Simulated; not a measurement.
A series of calculations on CoPtO2

Part 1: Relaxation

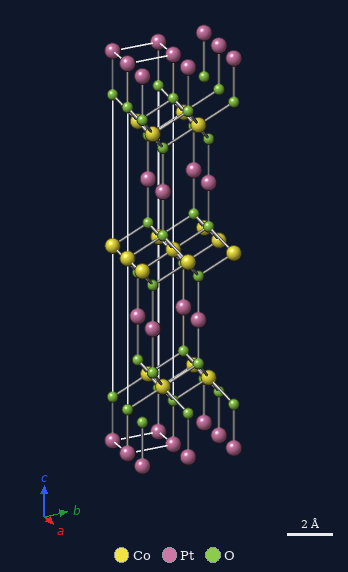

A crystal of CoPtO2 (set up in R-3m), before the relaxation. A ball-and-stick model of the conventional cell (3 times the calculation's cell), repeated 2 × 2 × 1 with one cell outlined, seen slightly off an axis. Lengths and directions refer to the drawn axes.

Computed with DFT PBE, scalar-relativistic, plane waves, PAW.

The input:
```yaml
crystal:
  lattice:
    - [1.4122699173, 0.8153744169, 5.9393891094]
    - [-1.4122699173, 0.8153744169, 5.9393891094]
    - [0.0, -1.6307488338, 5.9393891094]
  atoms:
    - { symbol: Co, position: [0.5, 0.5, 0.5] }
    - { symbol: Pt, position: [0.0, 0.0, 0.0] }
    - { symbol: O, position: [0.88775597, 0.88775597, 0.88775597] }
    - { symbol: O, position: [0.11224403, 0.11224403, 0.11224403] }
basis:
  ecutwfc: 420
kpoints:
  mp_grid: { grid: [18, 18, 18] }
hamiltonian:
  xc: pbe
scf:
  occupations: { method: gaussian, width: 0.1 }
output:
  forces: true
  stress: true
  eigenvalues: true
  write_density: true
  write_potential: true
  elf: true
  volumetric_format: npy
relax:
  adjacent_minimum: "off"
  f_tol: 0.005
  max_steps: 80
  cell: { stress_tol: 0.05 }
```

Command:
```bash
dft run input.yaml --threads 1 --pin off --max-ram 2560MiB --backend cpu --events-out ev --progress --plain --runs-dir out
```

Question: Where does the relaxation end?

Answer: The energy falls by 19.3 meV per cell of the calculation in 5 accepted moves (7 points after the start). Largest force component: 0.078 eV/Å at the start, under 0.0001 eV/Å at the end. Pressure: 6.00 GPa at the start and 0.01 GPa at the end. The SCF was repeated twice at an unchanged geometry on a basis and grid sized afresh for the cell, which shifted the energy by 5.0 meV per cell of the calculation at most. The atoms keep their places relative to the cell (all moves are under 0.005 Å). The volume changes by +2.5 %, with a = b 2.825 → 2.855 Å (+1.1 %), c 17.818 → 17.883 Å (+0.4 %). Near-neighbour distances that change, for instance: Co1–O3 1.897 → 1.913 Å, Pt2–O3 2.000 → 2.009 Å. The space group stays R-3m (No. 166). Cost: 10 min on 1 thread of Intel(R) Xeon(R) Processor @ 2.50GHz (Skylake/Cascade Lake), on a shared host, peak memory 0.82 GiB.

Step by step:

| step | E − E(0), meV/atom | largest force component, eV/Å | pressure, GPa | volume, Å³/atom | note |
| --- | --- | --- | --- | --- | --- |
| 0 | 0.00 | 0.0784 | 6.00 | 10.259 |  |
| 1 | -3.33 | 0.1522 | 1.61 | 10.446 |  |
| 2 | -3.54 | 0.0744 | 0.23 | 10.502 |  |
| 3 | -3.57 | 0.0057 | 0.01 | 10.509 |  |
| 4 | -3.57 | 0.0002 | 0.00 | 10.509 |  |
| 5 | -4.82 | 0.0009 | 0.19 | 10.509 | same geometry, new basis |
| 6 | -4.79 | 0.0001 | 0.01 | 10.518 |  |
| 7 | -4.83 | 0.0001 | 0.01 | 10.518 | same geometry, new basis |

After the run, drawn alike:

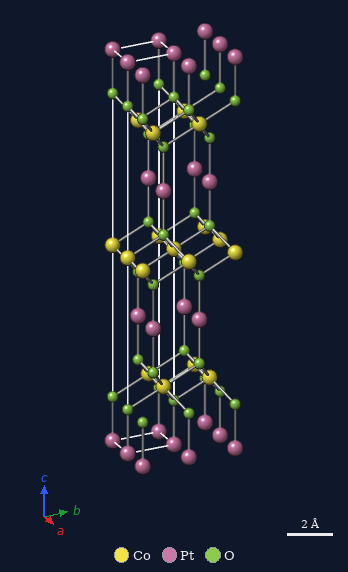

Limits of the set-up: an element that often carries a moment was run without spin polarisation.

Part 2: Relaxation

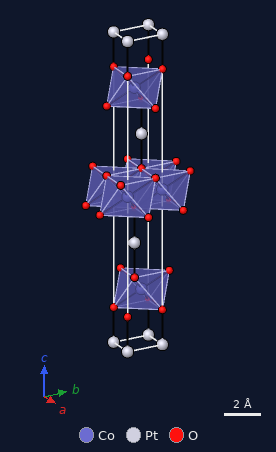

This is the input geometry for a relaxation of a crystal of CoPtO2 (set up in R-3m). The picture is a polyhedral view of the conventional cell (3 times the calculation's cell), seen slightly off an axis. Lengths and directions refer to the drawn axes.

Computed with DFT PBEsol, scalar-relativistic, plane waves, PAW.

Input
```yaml
crystal:
  lattice:
    - [1.4122699173, 0.8153744169, 5.9393891094]
    - [-1.4122699173, 0.8153744169, 5.9393891094]
    - [0.0, -1.6307488338, 5.9393891094]
  atoms:
    - { symbol: Co, position: [0.5, 0.5, 0.5] }
    - { symbol: Pt, position: [0.0, 0.0, 0.0] }
    - { symbol: O, position: [0.88775597, 0.88775597, 0.88775597] }
    - { symbol: O, position: [0.11224403, 0.11224403, 0.11224403] }
basis:
  ecutwfc: 420
kpoints:
  mp_grid: { grid: [18, 18, 18] }
hamiltonian:
  xc: pbesol
scf:
  occupations: { method: gaussian, width: 0.1 }
output:
  forces: true
  stress: true
  eigenvalues: true
relax:
  adjacent_minimum: "off"
  f_tol: 0.005
  max_steps: 80
  cell: { stress_tol: 0.05 }
```

Launched with:
```bash
dft run input.yaml --threads 2 --pin off --max-ram 5120MiB --backend cpu --events-out ev --progress --plain --runs-dir out
```

Q: What does the optimiser find from here?

A: No atom moves by more than 0.005 Å relative to the cell. The drawn cell changes as follows: a = b 2.825 → 2.810 Å (−0.5 %), c 17.818 → 17.697 Å (−0.7 %); the volume changes by −1.7 %. Among the contacts that change: Pt2–O3 2.000 → 1.986 Å, Co1–O3 1.897 → 1.887 Å. The space group stays R-3m (No. 166). After 5 accepted moves (7 points after the start) the energy has fallen by 10.5 meV per cell of the calculation. The largest force component goes from 0.0031 to 0.00018 eV/Å. The pressure goes from −4.62 to −0.01 GPa. At 2 points the geometry stayed and the basis and grid were re-selected for the new cell (energy shift of 2.9 meV per cell of the calculation at most each time). The run took 5.6 min on 2 threads of Intel(R) Xeon(R) Processor @ 2.50GHz (Skylake/Cascade Lake), with other jobs on the host, peak memory 0.83 GiB.

Limits of the set-up: an element that often carries a moment was run without spin polarisation.

Part 3: A change

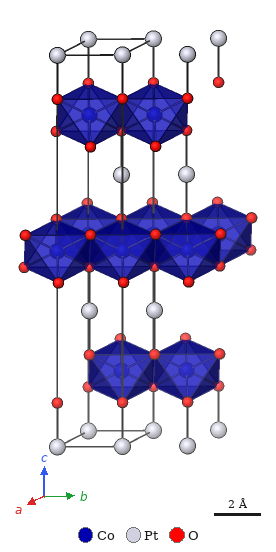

The starting point is crystalline CoPtO$_{2}$ (set up in R-3m). A polyhedral model of the cell of the calculation, repeated 1 × 2 × 1 with one cell outlined, seen from a free direction.

The calculation used DFT PBE, scalar-relativistic, plane waves, PAW. (plane-wave cutoff 420 eV; k-point mesh 12 × 12 × 2; occupations gaussian; smearing width 0.1 eV; no spin polarisation)

Now this is done to it. Uniaxial strain along c, +2.0 %, is applied. The a and b axes and the atoms are relaxed.

What does the calculation give for the changed structure?

Answer. The energy rises by 4.9 meV per atom. Pressure: 0.3 GPa before, −2.8 GPa after. The principal stresses (compression positive) are −8.4 GPa along c and none across it. The volume changes by +0.8 %, with a = b 2.855 → 2.838 Å (−0.6 %), c 17.883 → 18.241 Å (+2.0 %). The largest moves relative to the cell, 0.008 Å, are those of O atoms. Pt and Co stay in place. Near-neighbour distances before and after: O–Pt 2.009 → 2.042 Å, Co–O 1.913 → 1.919 Å. The space group stays R-3m (No. 166).

The changed structure in the same view:

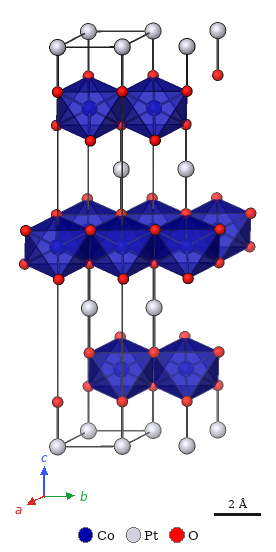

Limits of the set-up: an element that often carries a moment was run without spin polarisation.
